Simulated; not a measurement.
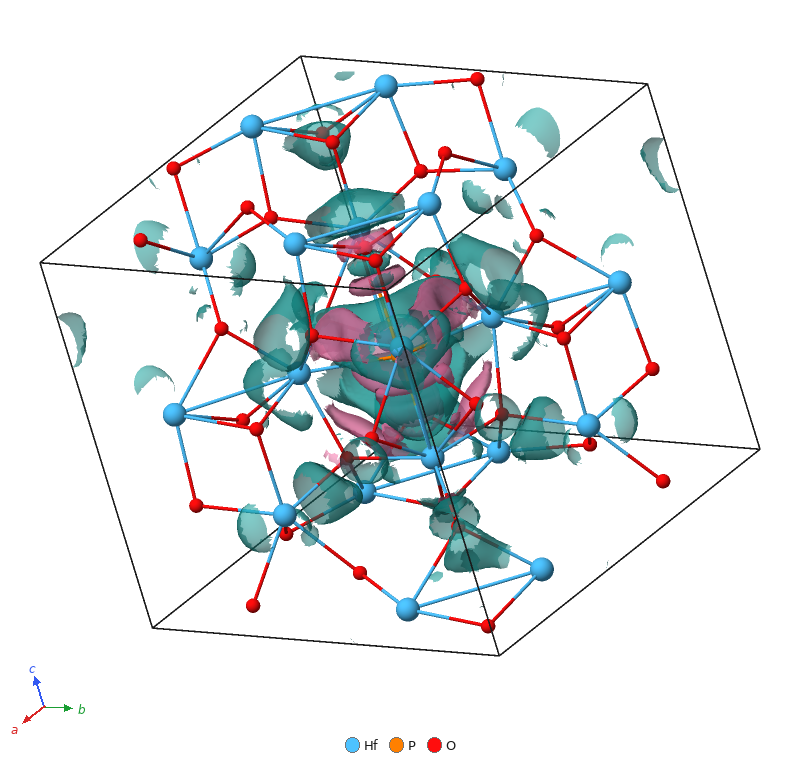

*P on an oxygen site in HfO2 (48-site supercell, charge −1 at the neutral defect's positions). Change of density from the neutral defect, for each electron added, positive where density is gained: teal surfaces at +0.004 and pink ones at −0.004 1/Å³, in the supercell (defect at the centre) seen at an oblique angle (the regions close to the nuclei are left out). Cores are masked to 1.0 Å (Hf), 0.8 Å (P) and 0.6 Å (O).*

Host space group P2_12_12; k mesh 2×2×2, Gaussian smearing of 0.05 eV; spin-polarised; the charge is compensated by a uniform background, with no correction for the cell's size. The P atom has relaxed 0.4 Å away from where it was put; distances are from its end position. The host cell comes from a database of computed structures, not from a measurement. Periodic copies of the defect are only 8.7 Å apart, so its states may overlap. The defect started at one place with small seeded moments; other sites and spin states weren't tried.

The calculation used DFT PBE, scalar-relativistic, plane waves, PAW.

In a PAW calculation such maps are meaningful between the atoms, not at the nuclei.

### Where does the charge come from or go?

The map is the change of the whole density, so it holds the host's screening as well as the carrier: about 25 % of it stands above the even share that like atoms far from the site hold, and about 45 % lies on the 13 atoms within 2.8 Å of the site, out of 48. The largest shares are on the P atom at the site (20 %).
Shares are sums over atomic cells sized by the Bader volumes.
The moment goes from 1.0 to 0.0 μB.
The moment changes by about one μB, so the electron added is of one spin; this alone doesn't say whether it belongs to the defect or to a host band.

Timing: 4 timed runs behind this (inputs of 48 atoms) needed 45 s to 17 min of wall time each, on 4 threads of Arm Neoverse N1. Launch command: `dft run input.yaml --threads 4 --pin off --max-ram 10240MiB --backend cpu --events-out ev --progress --plain --runs-dir out`. The machines were shared, and the program was a development build.
